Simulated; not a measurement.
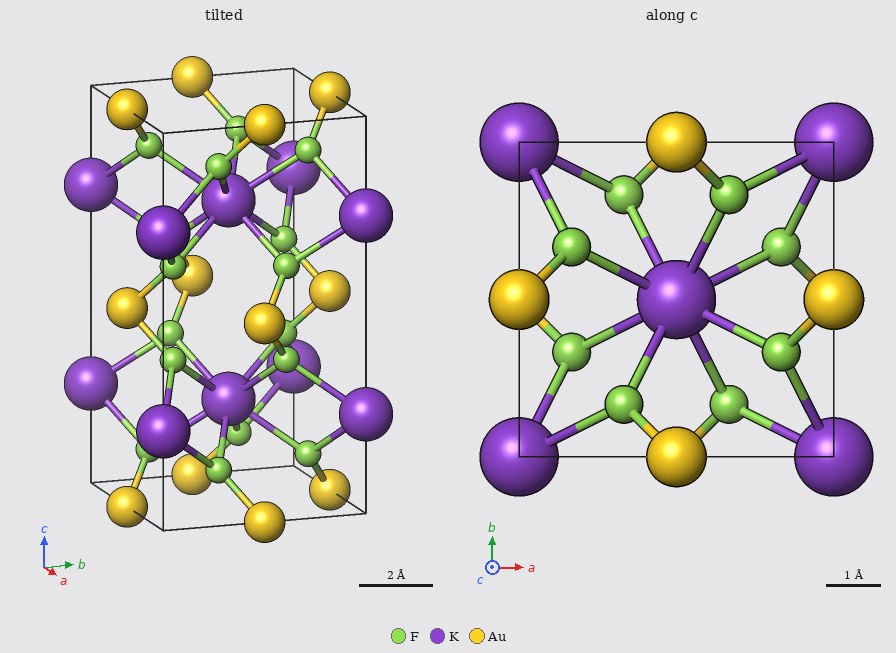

This ball-and-stick model is shown slightly off an axis and along the c axis. The conventional unit cell is outlined; an atom on or near a face, edge or corner is repeated at each equivalent position. Cell: a = 5.92 Å, b = 5.92 Å, c = 11.24 Å, α = 90.00°, β = 90.00°, γ = 90.00°.

About the cell: it is a structure as deposited in the Crystallography Open Database, scaled to 96.5 % of the listed volume, and it is unrelaxed. An electronic-structure calculation with the program was run on it.

Summary of the structure:

Answer. Its composition is KAuF4. Space group I4/mcm (No. 140), lattice body-centred tetragonal. Atoms per cell: 24 (4 K, 4 Au, 16 F). Each F is bonded to two K and one Au (about 2.7 Å to K, 1.9 Å to Au). Around each K lie eight F at about 2.7 Å. About every Au there are four F in a square planar arrangement at about 1.9 Å. With all bonds counted the structure is a three-dimensional framework. Leaving out the bonds to K, what remains is separate AuF4 groups.

The numbers come from DFT, PAW plane waves, LDA, using plane-wave cutoff 420 eV, k-points about 0.25 Å⁻¹ apart, Gaussian smearing of 0.26 eV, no spin polarisation.

Is the electronic structure metallic or gapped?

Answer. A semiconductor at this level, with a gap of 2.36 eV on the k-mesh.

How charged are the atoms, by the Bader scheme?

Answer. K +0.89 e; Au +1.45 e; F -0.59 e.

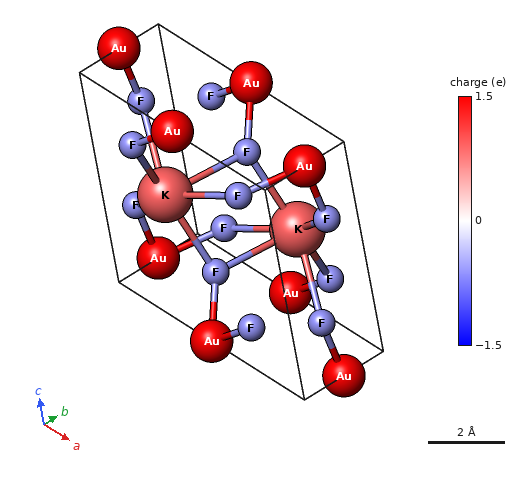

The atoms coloured by those charges. The run's cell of 12 atoms is drawn in a reduced setting, so axes and origin can differ from the first picture.

Are forces and stress small enough to call this relaxed?

Answer. No. The largest force is 0.23 eV/Å, on F. The pressure is -2.5 GPa, so the cell would contract.

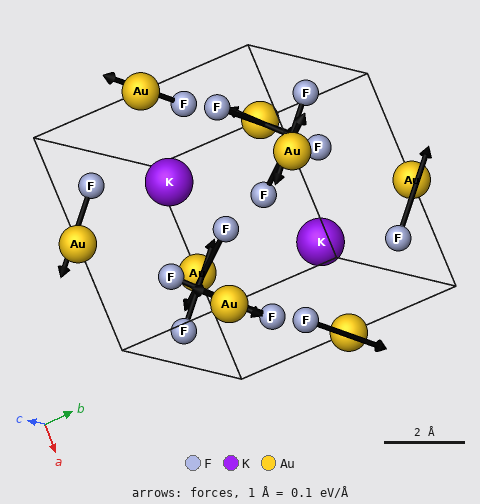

The forces as arrows. The run's cell of 12 atoms is drawn in a reduced setting, so axes and origin can differ from the first picture.

The run behind this (12 atoms in its input) needed 94 s on one thread (processor not recorded). The program was a development build.
